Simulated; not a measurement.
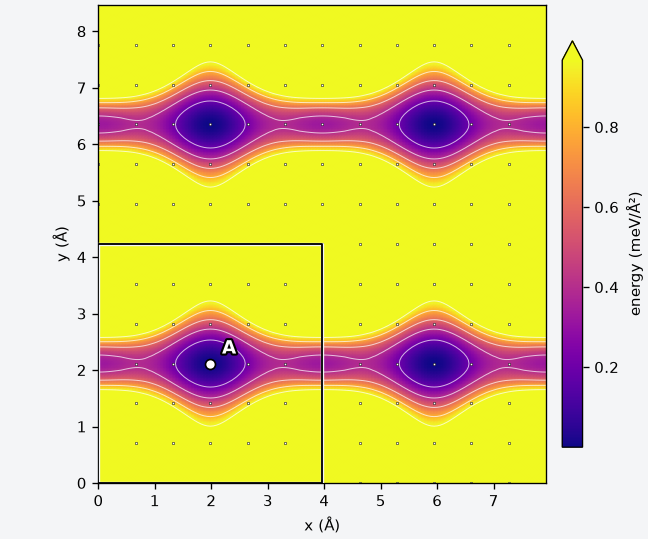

A bilayer of two GeSe sheets (8 atoms in the cell). 
- The upper layer of a bilayer is slid over the lower one; relaxed at each slide: nothing; the origin of the map has Se6 above Se3; the distance between the facing planes is held at 3.31 Å.
- Places are given modulo a cell vector. The map is drawn in real space over the plane of the slide.
- Grid: 6 × 6 points; 16 points were computed and 20 follow by symmetry.
- All energies are given in meV/Å² relative to the lowest grid point.
- At a held distance the lowest stacking need not be the one that binds best once the distance relaxes.
- Theory: DFT PBE+D3(BJ), scalar-relativistic, plane waves, PAW. Settings: cutoff 420 eV, k-mesh 7×6×1, gaussian smearing 0.05 eV, no spin polarisation.

The picture shows a smooth colour map with a few white contour lines, dots at the grid points, the outline of one cell of the 2 × 2 shown, one colour for all values above the top of the scale, the point A. Between grid points the surface is interpolated.

### What is the easiest way out of the well at A, and how high is the barrier?

The easiest path leads from the well at (3/6, 3/6) of the cell vectors to its copy one period on. Its highest point lies about 0.39 meV/Å² above the bottom of the first well on the interpolated surface, at (5/6, 3/6) of the cell vectors. This is the barrier on the constrained surface; relaxing the other coordinates would change it. On the way the path dips through a shallower well, about 0.062 meV/Å² deep. Long-range motion along the hardest cell direction needs about 1.6 meV/Å², so the motion is anisotropic.

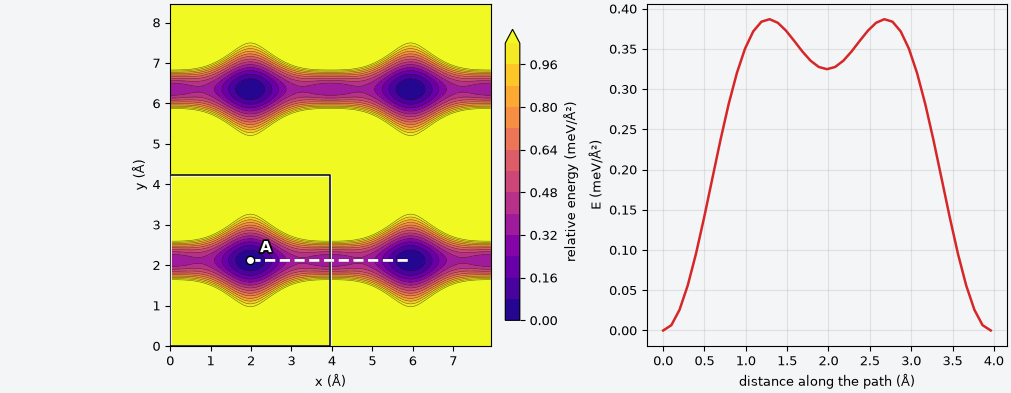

The picture shows filled contours, a line along the lowest path, the outline of one cell of the 2 × 2 shown, one colour for all values above the top of the scale, the energy along the path at the right. Between grid points the surface is interpolated.

PAW datasets: the set soft_1.

Time and hardware: the run behind this (8 atoms in its input) took 9.2 min of wall time on 2 threads of Arm Neoverse V2. The command was `dft run input.yaml --threads 2 --pin off --max-ram 6144MiB --backend cpu --events-out ev --progress --plain --runs-dir out`. The host was shared, and the program was a development build.
